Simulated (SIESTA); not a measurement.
System: Ta, space group Im-3m (No. 229).

Structure:
```yaml
crystal:
  lattice:
    - [-1.65128, 1.65128, 1.65128]
    - [1.65128, -1.65128, 1.65128]
    - [1.65128, 1.65128, -1.65128]
  atoms:
    - { symbol: Ta, position: [0.00000, 0.00000, 0.00000] }
```

Computed with SIESTA 5.4.2: DFT in numerical atomic orbitals with pseudopotentials, no spin polarisation; energies at scaled volumes of the given cell, shape and fractions fixed, counted from the fit's minimum, third-order Birch-Murnaghan fit. Level: PBE.

- k mesh: 11×11×11
- occupations: Fermi–Dirac
- smearing width: 0.05 eV
- potentials: PseudoDojo 0.4 standard, converted to PSML, two zetas on semicore shells
- program settings: basis DZP, mesh cutoff 800 Ry

Describe the result: the energy and pressure against volume. The volume takes the values 16.93, 17.29, 17.65, 18.01, 18.37, 18.73, 19.09 Å³/atom.

A third-order Birch–Murnaghan fit gives V0 = 18.28 Å³/atom, B0 = 205 GPa and B′ = 4.3. The energy is 73.78 meV/atom at volume 16.93 Å³/atom and 21.13 meV/atom at 19.09 Å³/atom; the lowest computed point is at volume 18.37 Å³/atom (0.19 meV/atom), in a single well. The pressure falls from 18.82 GPa at volume 16.93 Å³/atom to −8.01 GPa at 19.09 Å³/atom, and changes sign near 18.29 Å³/atom.

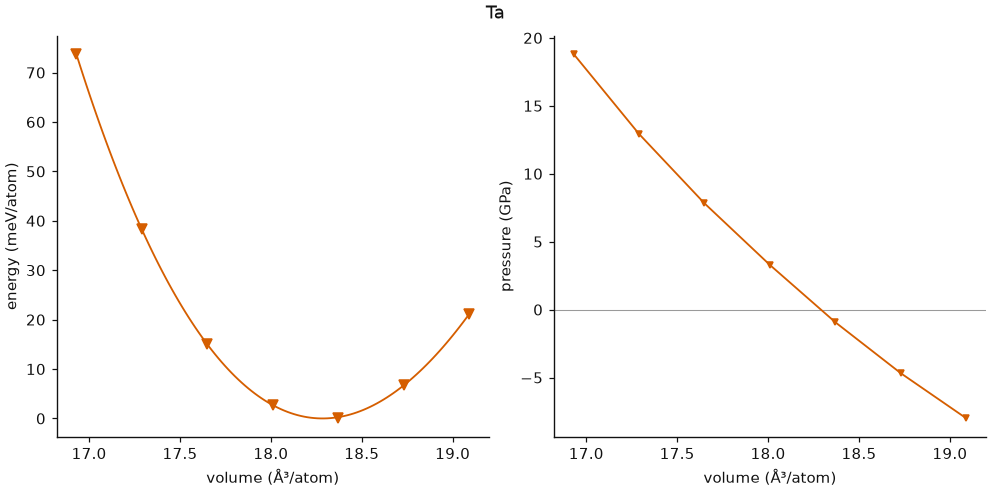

Keep in mind: mulliken charges mean little with such far-reaching orbitals; short basis over semicore shells.

Wall time of the runs: PBE single point (7 runs), 23 s to 2 min each; PBE equation of state, 3 min. They ran on one thread of Arm Neoverse V2 or Intel Xeon at 2.5 GHz (Skylake/Cascade Lake). Each time covers all that its run computed. The hosts were shared with other jobs, which can slow a run.
